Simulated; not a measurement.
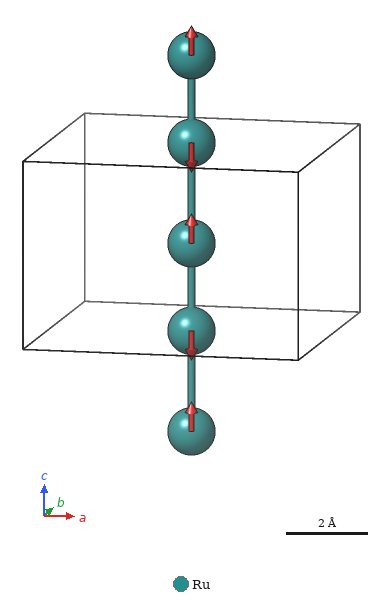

This is a relaxation of a wire of composition Ru. The starting structure is drawn; red arrows show the displacements (the part carried along by the change of the cell is left out), magnified 10 times.

The picture is a ball-and-stick view of the cell of the calculation, with the vacuum cut short, seen slightly off an axis.

These are results of an electronic-structure code, DFT PBEsol, scalar-relativistic, plane waves, PAW; settings changed, not measurements.

Input file:
```yaml
crystal:
  lattice:
    - [9.0, 0.0, 0.0]
    - [0.0, 9.3, 0.0]
    - [0.0, 0.0, 4.7387842422]
  atoms:
    - { symbol: Ru, position: [0.5, 0.5, 0.0], spin: 1.5 }
    - { symbol: Ru, position: [0.5, 0.5, 0.465], spin: 1.5 }
basis:
  ecutwfc: 420
  ecutrho_ratio: 4
kpoints:
  mp_grid: { grid: [1, 1, 18] }
hamiltonian:
  xc: pbesol
scf:
  occupations: { method: gaussian, width: 0.05 }
output:
  forces: true
  eigenvalues: true
  stress: true
magnetization:
  spin_polarized: true
relax:
  adjacent_minimum: "off"
  f_tol: 0.01
  max_steps: 45
  cell: { fix: [a, b, alpha, beta, gamma], stress_tol: 0.03 }
```

Command:
```bash
dft run input.yaml --threads 2 --pin off --max-ram 5120MiB --backend cpu --events-out ev --progress --plain --runs-dir out
```

Q: What happened in the run?

A: The largest moves relative to the structure's centre, 0.076 Å, are those of Ru1 and Ru2. Along the periodic axis the drawn cell goes c 4.739 → 4.340 Å (−8.4 %). Near-neighbour distances that change, for instance: Ru1–Ru2 2.535 → 2.170 Å, Ru1–Ru2 (another image) 2.204 → 2.170 Å. Over 4 accepted moves (5 points after the start) the energy falls by 0.491 eV per cell of the calculation. Largest force component: 0.44 eV/Å at the start, 0.00061 eV/Å at the end. At 1 point the geometry stayed and the basis and grid were re-selected for the new cell (energy shift of 1.8 meV per cell of the calculation at most each time). The run took 62 s on 2 threads of Arm Neoverse N1, on a shared host, peak memory 0.62 GiB.

Limits of the set-up: the k-point mesh may be coarse for a cell with partly filled bands.
